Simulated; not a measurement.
The coordinates of a crystal:

```
Mg Sn O
1.0
     6.04409    0.00000    0.00000
     0.00000    6.22276    0.00000
     0.00000    0.00000    8.60454
Mg Sn O
8 4 16
Direct
  0.50000 0.75000 0.86181
  0.50000 0.25000 0.13819
  0.75000 0.25000 0.75000
  0.25000 0.25000 0.75000
  0.00000 0.25000 0.36181
  0.00000 0.75000 0.63819
  0.25000 0.75000 0.25000
  0.75000 0.75000 0.25000
  0.50000 0.00000 0.50000
  0.00000 0.00000 0.00000
  0.00000 0.50000 0.00000
  0.50000 0.50000 0.50000
  0.76625 0.25000 0.99656
  0.50000 0.98163 0.26407
  0.23375 0.25000 0.99656
  0.00000 0.01837 0.76407
  0.00000 0.98163 0.23593
  0.50000 0.01837 0.73593
  0.76625 0.75000 0.00344
  0.23375 0.75000 0.00344
  0.26625 0.75000 0.49656
  0.00000 0.48163 0.76407
  0.73375 0.75000 0.49656
  0.50000 0.51837 0.26407
  0.50000 0.48163 0.73593
  0.00000 0.51837 0.23593
  0.26625 0.25000 0.50344
  0.73375 0.25000 0.50344
```

Question: Before looking at a picture, describe the arrangement of atoms.

Answer: The formula is Mg2SnO4. Space group: Imma (No. 74). Lattice: body-centred orthorhombic. Atoms per cell: 28 (8 Mg, 4 Sn, 16 O). Sn is coordinated by six O in an octahedral arrangement at 2.03 to 2.10 Å. Mg takes two kinds of site: 4e with four O in a tetrahedral arrangement at 1.99 to 2.02 Å; 4d with six O in a distorted octahedral arrangement at 2.09 to 2.12 Å. O takes two kinds of site: 8i with two Mg and two Sn (2.02 to 2.12 Å to Mg, 2.10 Å to Sn); 8h with three Mg and one Sn (1.99 to 2.09 Å to Mg, 2.03 Å to Sn). The bonds build a three-dimensional framework.

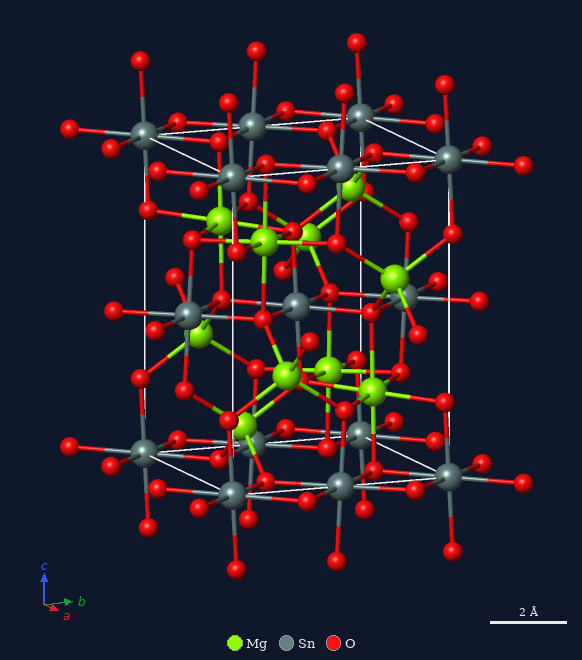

Structure drawing (ball-and-stick), viewed slightly off an axis. Lines trace the edges of the conventional unit cell. Some atoms of the next cells are drawn as well.

The model was built from a structure listed in the Materials Project. Earlier steps of the study may have refined or changed the cell and positions. A calculation with the program used it as input.

The run behind this (14 atoms in its input) took 38 s of wall time on one thread of Intel Xeon 6975P-C (Granite Rapids). The command was `dft run input.yaml --threads 1 --pin off --max-ram 2560MiB --backend cpu --events-out ev --progress --plain --runs-dir out`. The host was shared, and the program was a development build.
